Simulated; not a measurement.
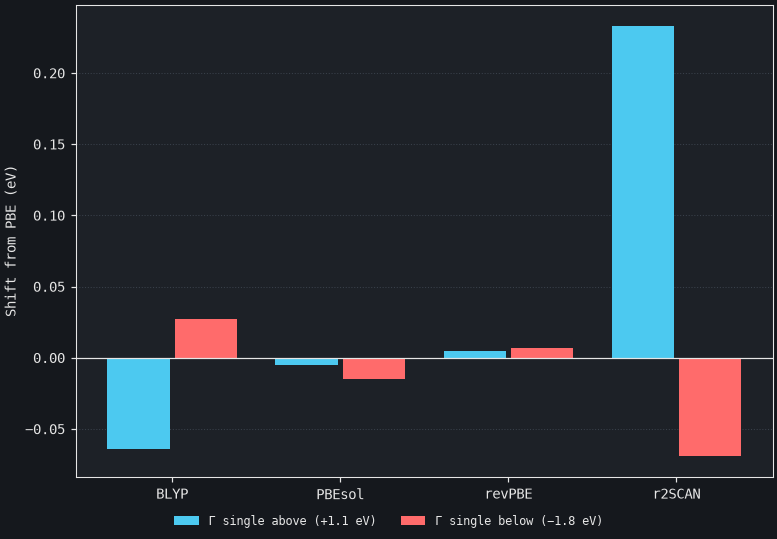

Levels near the Fermi level of hcp La, space group P6_3/mmc (No. 194), 2 atoms in the cell (a = 3.750 Å, c = 6.070 Å (hexagonal axes)), a metal, by five methods on one cell, as shifts from PBE. Each level is counted from the Fermi level of its run and named by k point, degeneracy (spin aside) and side; the legend gives its PBE energy.

Question: Which method departs most from PBE, and how?

Answer: r2SCAN: it moves Γ single above by +0.23 eV and Γ single below by −0.07 eV. At these levels the other methods stay within 0.06 eV of PBE.

| method | Γ single above (eV) | Γ single below (eV) |
| --- | --- | --- |
| BLYP | 1.01 | −1.74 |
| PBE | 1.07 | −1.76 |
| PBEsol | 1.07 | −1.78 |
| revPBE | 1.08 | −1.76 |
| r2SCAN | 1.31 | −1.83 |

Settings. BLYP: all-electron LAPW, 8×8×5 k mesh, Fermi-Dirac smearing of 0.05 eV. PBE: all-electron LAPW, 8×8×5 k mesh, Fermi-Dirac smearing of 0.05 eV. PBEsol: all-electron LAPW, 8×8×5 k mesh, Fermi-Dirac smearing of 0.05 eV. revPBE: all-electron LAPW, 8×8×5 k mesh, Fermi-Dirac smearing of 0.05 eV. r2SCAN: all-electron LAPW, 8×8×5 k mesh, Fermi-Dirac smearing of 0.05 eV. No run carries moments or holds spin-orbit coupling.

Spin-orbit coupling is left out, which matters for La. The k mesh is thin for a metal, so its Fermi level is uncertain. This isn't the form of La at room conditions, which is double hcp. The Fermi levels are those of this mesh and smearing.

Wall times with 2 atoms in the input: PBEsol band structure, 2.2 s; BLYP band structure, 2.3 s; revPBE band structure, 2.3 s; PBE band structure, 2.4 s; r2SCAN single point, 6.3 s. They ran on 2 threads of AMD EPYC 9R45 (Zen 5) or Arm Neoverse V1. Launch command: `dft run input.yaml --threads 2 --pin off --max-ram 6144MiB --backend cpu --events-out ev --progress --plain --runs-dir out`. Each time covers all that its run computed. The hosts were shared, and the program was a development build.
